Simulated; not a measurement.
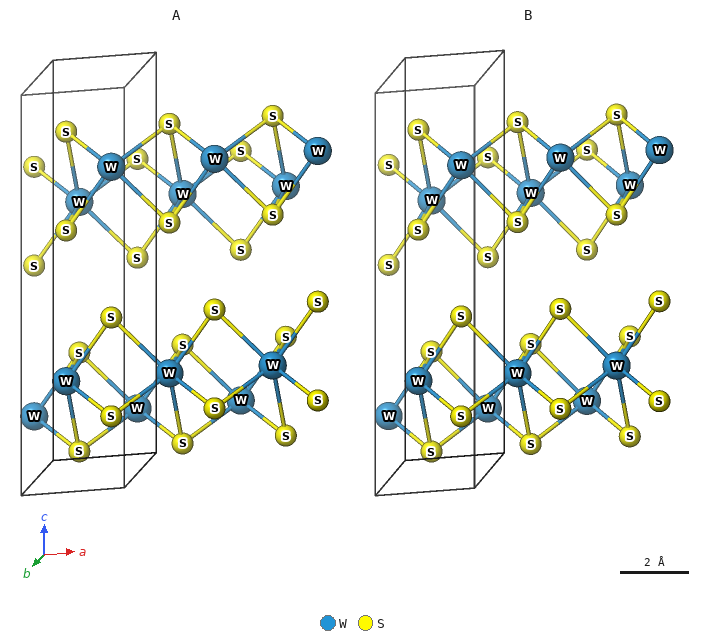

Two geometries of crystalline WS2 (set up in P6_3/mmc): one is the relaxed structure, the other was perturbed away from it. A ball-and-stick model of the cell of the calculation, repeated 3 × 2 × 1 with one cell outlined, seen from a free direction.

All numbers below come from DFT PBEsol, scalar-relativistic, plane waves, PAW. Set-up: plane-wave cutoff 420 eV; k-point mesh 12 × 12 × 2; occupations gaussian; smearing width 0.02 eV; no spin polarisation.

> Which is the distorted one, and what does the distortion cost?

Structure B is the perturbed one. Uniaxial strain along a, −4.0 %, is applied. The b and c axes and the atoms are relaxed. Energy change: +23.7 meV per atom. The pressure goes from 0.0 to 3.6 GPa. The principal stresses (compression positive) are 11.0 GPa along a and none across it. Cell: a 3.146 → 3.020 Å (−4.0 %), b 3.146 → 3.133 Å (−0.4 %), c 12.705 → 12.778 Å (+0.6 %), γ 120.0° → 118.8°. Volume −2.7 %. The largest moves relative to the cell, 0.017 Å, are those of S atoms. Largest moves by element: S 0.017 Å, W 0.001 Å. Near-neighbour distances before and after: S–W 2.399 → 2.379 to 2.410 Å. The space group (tolerance 0.01 Å) goes from P6_3/mmc (No. 194) to Cmcm (No. 63).

Limits of the set-up: without a dispersion correction the spacing of layers or molecules that only dispersion holds together is unreliable.

Wall-clock times with 6 atoms in the input, where recorded: PBEsol single point, 15 s; PBEsol cell relaxation, 5 min. They ran on one thread of Intel Xeon at 2.5 GHz (Skylake/Cascade Lake). Launch command: `dft run input.yaml --threads 1 --pin off --max-ram 2560MiB --backend cpu --events-out ev --progress --plain --runs-dir out`. Each time covers all that its run computed. The hosts were shared, so the times are rough. The program was a development build.
